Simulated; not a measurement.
# Run report: ZrN, single-point calculation

- system: ZrN (Fm-3m, 2 atoms in the cell)
- method: DFT, r2SCAN, plane waves, PAW

The structure derives from an entry of the Crystallography Open Database.

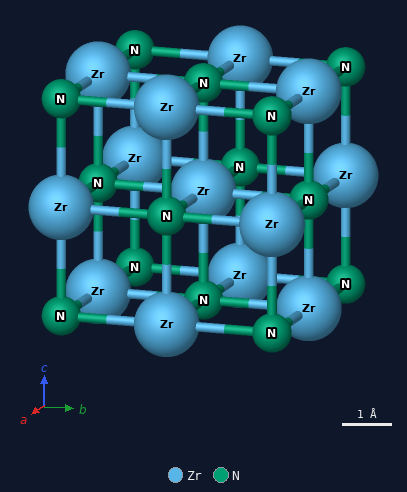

Figure 1. The structure as given in the input (ball-and-stick view of the cell 4 times as large as that of the calculation, set on its symmetry axes, seen slightly off an axis).

## Input file
```yaml
crystal:
  lattice:
    - [0.0, 2.29337311043, 2.29337311043]
    - [2.29337311043, 0.0, 2.29337311043]
    - [2.29337311043, 2.29337311043, 0.0]
  atoms:
    - { symbol: Zr, position: [0.5, 0.5, 0.5] }
    - { symbol: "N", position: [0.0, 0.0, 0.0] }
kpoints:
  mp_grid: { grid: [14, 14, 14], kspacing: 0.3 }
scf:
  occupations: { method: fermi_dirac, width: 0.1 }
  max_iter: 80
hamiltonian:
  xc: r2scan
  pseudopotentials: { kind: paw }
output:
  forces: true
  stress: true
  eigenvalues: true
  eigenstates:
    nscf_kmesh: { grid: [20, 20, 20] }
    de_dk: true
    e_range: [-14, 14]
  optics:
    e_range: [0, 20]
    de: 0.2
    sigma: 0.2
    bands: { spectra_wanted_up_to: 20 }
    nscf_kmesh: { grid: [20, 20, 20] }
    drude_damping: 0.2
checkpoint:
  write: ck
  write_wavefunctions: false
```

Hardware: 1 thread of Intel Xeon @ 2.50GHz (Skylake/Cascade Lake), 16 GiB of memory available, shared host.

Command:
```bash
dft run input.yaml --threads 1 --pin off --max-ram 3072MiB --backend cpu --events-out ev --progress --plain --runs-dir out
```

## What the program printed
```
Error: invalid value for `kpoints.mp_grid.kspacing`: mutually exclusive with `grid` — set one or the other
```

## Outcome

```tsv
quantity	value
outcome	refused by the program
space group (tolerance 0.01 Å)	Fm-3m (225)
```

This input holds a deliberate fault: a mesh with a zero or a mesh and a spacing (`kpoints.mp_grid.kspacing`). The program refused the input: “invalid value for `kpoints.mp_grid.kspacing`: mutually exclusive with `grid` — set one or the other”

The run behind this (2 atoms in its input) lasted 0.23 s of wall time on one thread of Intel Xeon Platinum 8259CL (Skylake/Cascade Lake). The machine was shared, so the time is rough. The program was a development build.
